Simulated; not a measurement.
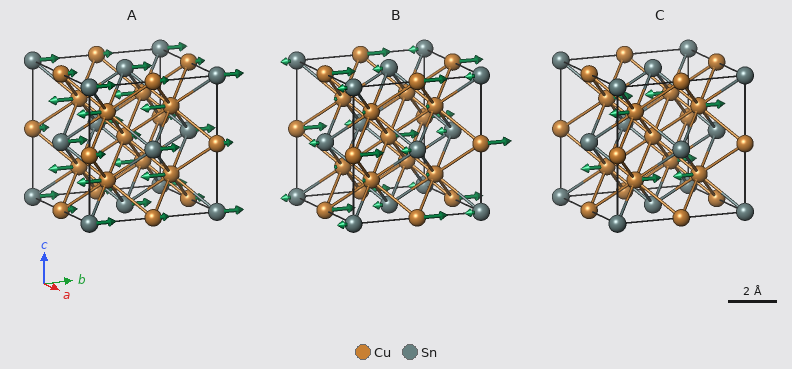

Modes of solid Cu3Sn relaxed at 18 GPa, space group Fm-3m (No. 225), at the zone centre (one member of each degenerate set). The green arrows give the relative displacements of the atoms. Style: ball-and-stick. Shown: the conventional cell (4 times the calculation's cell), slightly off an axis. Lengths and directions refer to the drawn axes.

All numbers below come from DFT PBE, scalar-relativistic, plane waves, PAW.

The frequencies depend somewhat on the k-mesh and the smearing.

Which are infrared-active and which Raman-active?

A is T₁u, infrared-active by symmetry (224 cm⁻¹). B is T₁u, infrared-active by symmetry (161 cm⁻¹). C is T₂g, Raman-active by symmetry (168 cm⁻¹). The crystal has a centre of inversion, so no mode is both. In a metal the free carriers screen the infrared response.

Cost: the PBE phonon run behind this took 3.1 min of wall time on one thread of Arm Neoverse V1, with a peak memory of 1.4 GiB. The host was shared, so the time is rough. The program was a development build.
